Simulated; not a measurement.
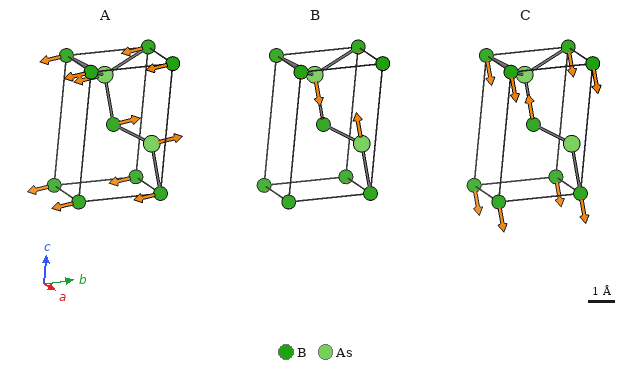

Three modes of a crystal of BAs at the zone centre of a doubled cell, in no order (one member of each degenerate set). The orange arrows give the relative displacements of the atoms. Style: ball-and-stick. Shown: the cell of the calculation, slightly off an axis.

Level of theory: DFT r2SCAN, scalar-relativistic, plane waves, PAW. (plane-wave cutoff 500 eV; k-point mesh 12 × 12 × 10; occupations gaussian; smearing width 0.05 eV; no spin polarisation)

Frequencies are those without the non-analytic (LO–TO) term.

**Rank the modes by frequency, softest first.**

A (144 cm⁻¹), B (313 cm⁻¹), C (706 cm⁻¹). A, doubly degenerate: All motion is along [1 −2 0] of the drawn cell; atoms of one kind move against one another, with no net shift of any sublattice; it mainly bends the As–B bonds; the kinetic energy is shared as As 90 %, B 10 %. B, non-degenerate: All motion is along [1 1 −3] of the drawn cell; atoms of one kind move against one another, with no net shift of any sublattice; it stretches the shortest As–B bonds (2.07 Å). C, non-degenerate: The As atoms hardly move; all motion is along [1 1 −3] of the drawn cell; atoms of one kind move against one another, with no net shift of their sublattice; it stretches the shortest As–B bonds (2.07 Å).

Run time: a run of the r2SCAN phonon calculation behind this took 3.9 min of wall time on 2 threads of Intel Xeon 6975P-C (Granite Rapids), with a peak memory of 1.6 GiB. Command: `dft run input.yaml --threads 2 --pin off --max-ram 5120MiB --backend cpu --events-out ev --progress --plain --runs-dir out`. The host was shared, and the program was a development build.
